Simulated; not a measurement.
A series of calculations on N

## 1. A change

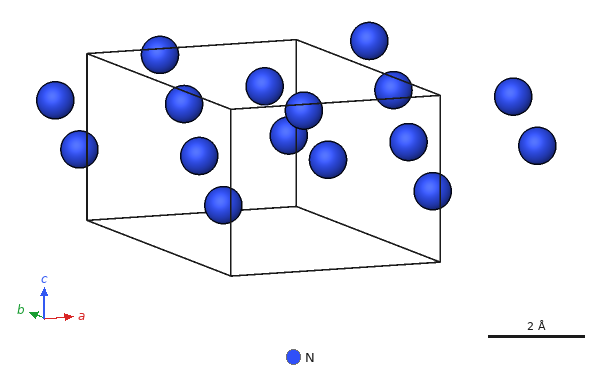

This is a symmetric starting cell of N. A ball-and-stick model of the cell of the calculation, repeated 2 × 2 × 1 with one cell outlined, seen slightly off an axis.

These are results of an electronic-structure code, DFT PBE, scalar-relativistic, plane waves, PAW, not measurements. Set-up: plane-wave cutoff 420 eV; k-point mesh 10 × 6 × 12; occupations gaussian; smearing width 0.1 eV; no spin polarisation.

Change: The cell is strained by +1.4 % along a, −2.8 % along b, −9.7 % along c (volume −11.0 %) and atoms are displaced by 0.09 Å relative to the cell. No relaxation follows. The starting cell wasn't computed here and needn't be at equilibrium, so the pressure needn't be due to the change alone.

What is the effect?

The space group stays Pnma (No. 62). The pressure is −12.3 GPa (not all of it need come from the change, since the unchanged cell can be under pressure at this level too). The principal stresses (compression positive) are −1.4 GPa along b, −10.5 GPa along c, −24.9 GPa along a. The largest forces, 0.89 eV/Å, act on 4 N atoms of the calculation's cell. The forces mostly point back along the displacements (cosine −0.92).

The changed structure in the same view:

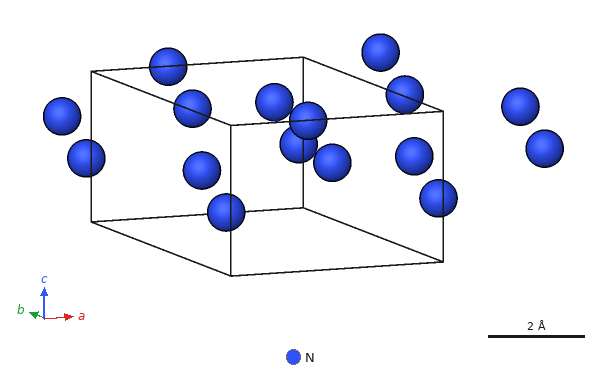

## 2. A change

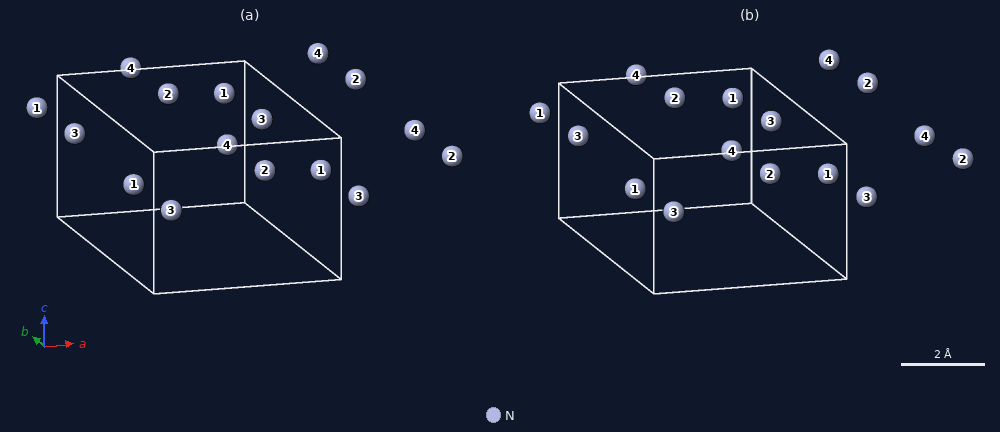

Left: a symmetric starting cell of N. Right: the same structure after one change, at the same scale. A ball-and-stick model of the cell of the calculation, repeated 2 × 2 × 1 with one cell outlined, seen slightly off an axis.

Computed with DFT PBEsol, scalar-relativistic, plane waves, PAW. (plane-wave cutoff 420 eV; k-point mesh 10 × 6 × 12; occupations gaussian; smearing width 0.1 eV; no spin polarisation)

**What was changed?**

The cell is strained by +3.0 % along a, −1.3 % along b, −4.7 % along c (volume −3.2 %) and atoms are displaced by 0.03 Å relative to the cell: N4 0.03 Å along [3 0 −1]. No relaxation follows. The starting cell wasn't computed here and needn't be at equilibrium, so the pressure needn't be due to the change alone.

**How do the computed properties respond?**

The pressure is −11.5 GPa (not all of it need come from the change, since the unchanged cell can be under pressure at this level too). The principal stresses (compression positive) are −1.1 GPa along b, −8.0 GPa along c, −25.5 GPa along a. The largest forces, 0.84 eV/Å, act on N1, N2, N3 and N4; on N2 it points along −c. The forces have little in common with the displacements (cosine 0.15). The space group stays Pnma (No. 62).

## 3. Distortion

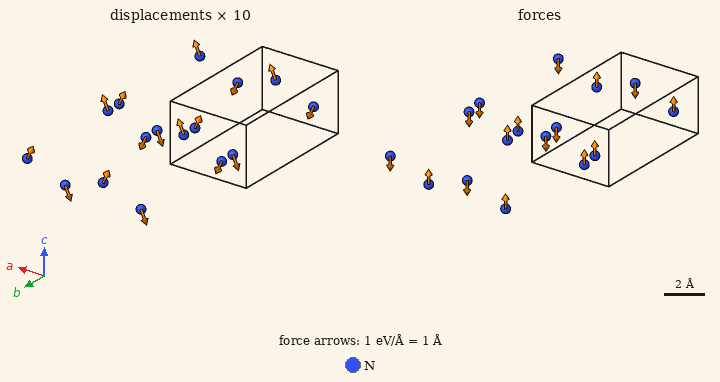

Left: a symmetric starting cell of N, with orange arrows for the displacements applied to it (without the part that the change of the cell carries along). Right: the displaced structure with the computed forces. Besides, the cell is strained by +1.4 % along a, −2.8 % along b, −9.7 % along c (volume −11.0 %). A ball-and-stick model of the cell of the calculation, repeated 2 × 2 × 1 with one cell outlined, seen from a free direction.

These are results of DFT PBE, scalar-relativistic, plane waves, PAW, not measurements. Set-up: plane-wave cutoff 420 eV; k-point mesh 10 × 6 × 12; occupations gaussian; smearing width 0.1 eV; no spin polarisation.

> Describe the distortion and the response.

Atoms are displaced by 0.09 Å relative to the cell. No relaxation follows. The starting cell wasn't computed here and needn't be at equilibrium, so the pressure needn't be due to the change alone. The space group stays Pnma (No. 62). The pressure is −12.3 GPa (not all of it need come from the change, since the unchanged cell can be under pressure at this level too). The principal stresses (compression positive) are −1.4 GPa along b, −10.5 GPa along c, −24.9 GPa along a. The largest forces, 0.89 eV/Å, act on 4 N atoms of the calculation's cell. The forces mostly point back along the displacements (cosine −0.92).

Wall time of the runs with 4 atoms in the input: PBEsol single point, 36 s; PBE single point, 44 s. They ran on one thread (processor not recorded). Launch command: `dft run input.yaml --threads 1 --pin off --max-ram 1331MiB --backend cpu --events-out ev --progress --plain --runs-dir out`. Each time covers all that its run computed. The program was a development build.
